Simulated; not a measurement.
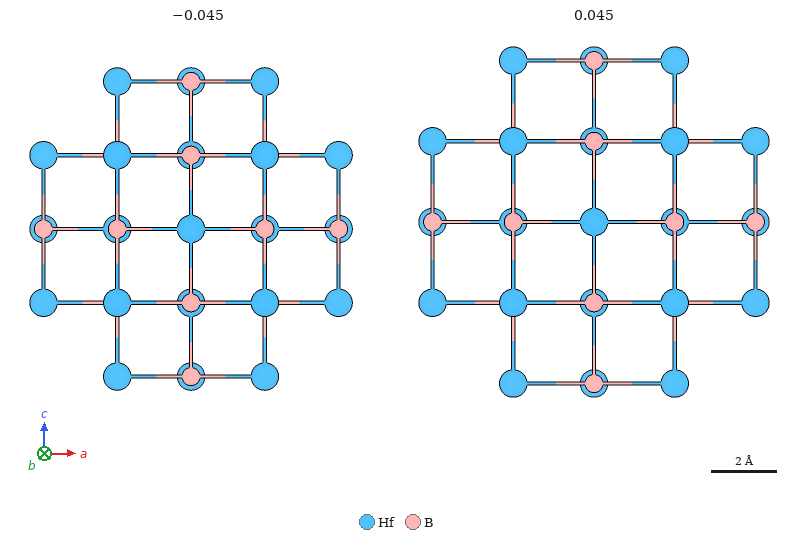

Crystalline HfB (set up in Fm-3m), under equal strain along all axes (cell held, atoms fixed by symmetry), with energies (extrapolated to zero smearing) counted from the relaxed crystal, which is the row at zero. The picture shows the first and the last member. A ball-and-stick model of the conventional cell (2 times the calculation's cell), seen along the b axis. Lengths and directions refer to the drawn axes.

Computed with an electronic-structure code: DFT PBEsol, scalar-relativistic, plane waves, PAW. Set-up: plane-wave cutoff 420 eV; k-point mesh 16 × 16 × 12; occupations gaussian; smearing width 0.1 eV; no spin polarisation.

| strain | energy (meV/atom) | a (Å) |
| --- | --- | --- |
| −0.045 | 158.95 | 4.572 |
| −0.03 | 67.54 | 4.644 |
| −0.015 | 16.09 | 4.716 |
| 0.0 | 0.00 | 4.788 |
| 0.015 | 15.11 | 4.860 |
| 0.03 | ? | ? |
| 0.045 | 124.23 | 5.003 |

### One row is withheld. What does the calculation give there?

A parabola through three neighbouring rows (0.0, 0.015, 0.045) gives, with Lagrange weights, (−0.3333)(0.00) + (1.0000)(15.11) + (0.3333)(124.23) = 56.52 meV/atom. The calculation gives 57.65 meV/atom (a = 4.932 Å). The estimate is 1.13 meV/atom too low. From the first member to the last: Hf–Hf 3.233 → 3.538 Å, B–Hf 2.286 → 2.502 Å.

The whole series:

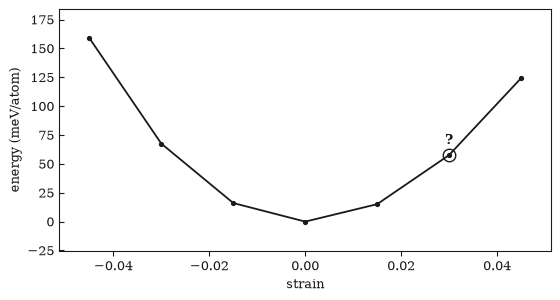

Whether another phase lies lower wasn't checked.

Cost: 7 of the runs behind this (PBEsol single point; inputs of 4 atoms) took 12 to 47 s of wall time each (median 14 s), on one thread of Arm Neoverse N1 or Intel Xeon 6975P-C (Granite Rapids). Launch command: `dft run input.yaml --threads 1 --pin off --max-ram 2560MiB --backend cpu --events-out ev --progress --plain --runs-dir out`. The hosts were shared, so the times are rough. The program was a development build.
